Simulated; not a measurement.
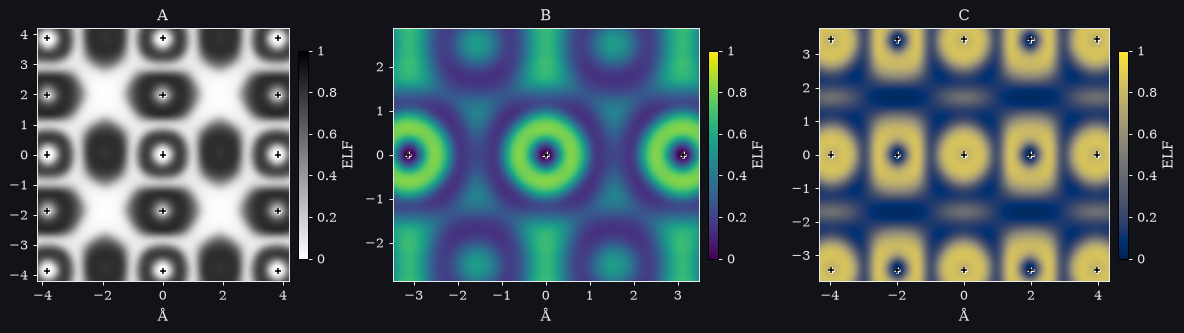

The ELF of 3 systems, each on a plane through atoms (crosses mark nuclei in the plane).

The calculation used Kohn-Sham DFT of a periodic cell, PBEsol, built-in PAW.

System 1: Zr, the (010) plane of the conventional cell. Space group P6₃/mmc; computed pressure about 5 GPa in this cell.

```xyz
2
Lattice="3.1259 -0.0004 0.0000 -1.5633 2.7083 0.0000 0.0000 0.0000 5.0637" Properties=species:S:1:pos:R:3 pbc="T T T"
Zr   -0.0024    1.8082    1.2659
Zr    1.5594    0.9020    3.7978
```

System 2: Ta2O5, the (001) plane of the conventional cell. Space group P-1; a structure from a database of computed crystals, not necessarily the ambient phase.

```
CELL_PARAMETERS angstrom
3.82886 0.00492 -0.27131
-0.00349 3.86991 0.02097
-1.44084 -0.06649 6.61281
ATOMIC_POSITIONS crystal
Ta 0.35333 0.97900 0.20763
Ta 0.64667 0.02100 0.79237
O 0.49998 0.00000 0.50001
O 0.81427 0.99880 0.12963
O 0.18577 0.00120 0.87038
O 0.34908 0.49373 0.20128
O 0.65103 0.50626 0.79875
```

System 3: HfN, the (11̄0) plane of the conventional cell. Space group P6/mmm; a generated structure, not necessarily the stable one; computed pressure about −3 GPa in this cell.

```xyz
2
Lattice="3.4332 0.0000 0.0000 -1.7166 2.9732 0.0000 0.0000 0.0000 3.9698" Properties=species:S:1:pos:R:3 pbc="T T T"
Hf    0.0000    0.0000    1.9849
N     0.0000    0.0000    0.0000
```

Question: Match each panel to its system.

Answer: Panel A is system 2, Ta2O5: the plane holds Ta and O. Ta–O (1.88 Å): the ELF peaks at about 0.80 in the valence shell of O, 0.5 Å from its nucleus, and drops to about 0.25 between the two atoms: no shared electron pair shows on this line. Panel B is system 1, Zr: the plane holds Zr. Zr–Zr (3.13 Å): the ELF is about 0.20 at the midpoint; no localised pair shows between them. Panel C is system 3, HfN: the plane holds Hf and N. Hf–N (1.98 Å): the ELF peaks at about 0.85 in the valence shell of N, 0.6 Å from its nucleus, and drops to about 0.25 between the two atoms; no localised pair shows between them.

Wall time of the runs: PBEsol band structure (2 atoms), 2.8 s on 2 threads of Arm Neoverse V1; PBEsol cell relaxation (2 runs, 2 to 7 atoms), 24 s to 5.6 min each on 2 to 4 threads of Arm Neoverse V2. Launch command of the longest: `dft run input.yaml --threads 4 --pin off --max-ram 11264MiB --backend cpu --events-out ev --progress --plain --runs-dir out`. This isn't a like-for-like benchmark. The hosts were shared with other jobs. The program was a development build.
